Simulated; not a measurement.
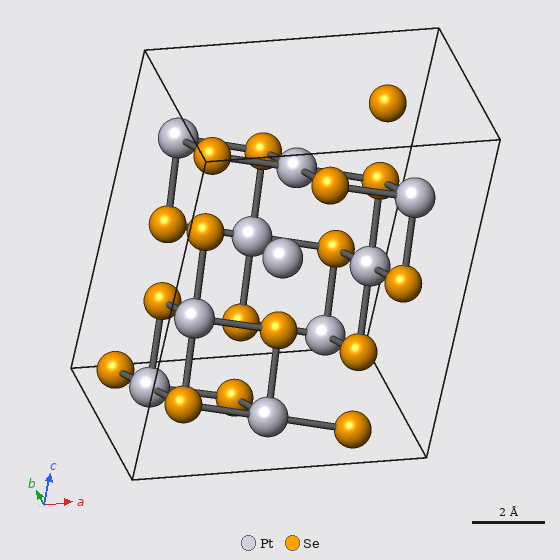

An orthographic ball-and-stick view of the structure, from a general direction. The outline marks the supercell. The host is PtSe₂, in a cell of 27 sites, and the cell carries a charge of -1.

### What defect is present?

Platinum on a selenium site (an antisite). It has no bonds drawn to it. Some metal-metal contacts may not be counted.

Calculation details: unnamed code, DFT PBE, scalar-relativistic, plane waves, PAW; 420 eV cutoff, a 2×2×2 k-point grid, Gaussian smearing of 0.01 eV, collinear spins.

### Does the cell have a net magnetic moment?

Yes, a net moment of 0.5 μB per cell in this solution, though bands are partly filled on the k-mesh, so it needn't be a moment of the defect.

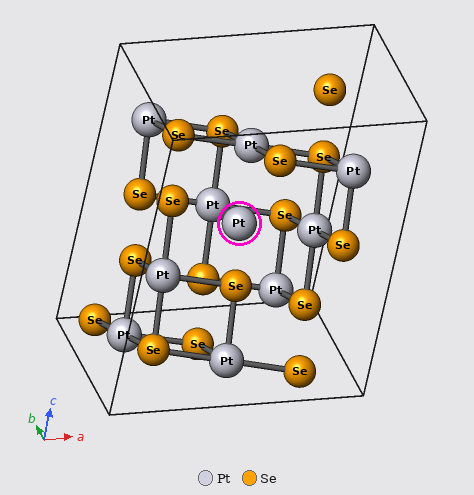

The same cell with a ring at the defect's site.

The atoms were relaxed in the host's cell with DFT PBE, scalar-relativistic, plane waves, PAW.

Cost: the PBE relaxation behind this (27 atoms in its input) took 6.8 min of wall time on 4 threads of Arm Neoverse V2, with a peak memory of 4 GiB. The machine was shared, and the program was a development build.
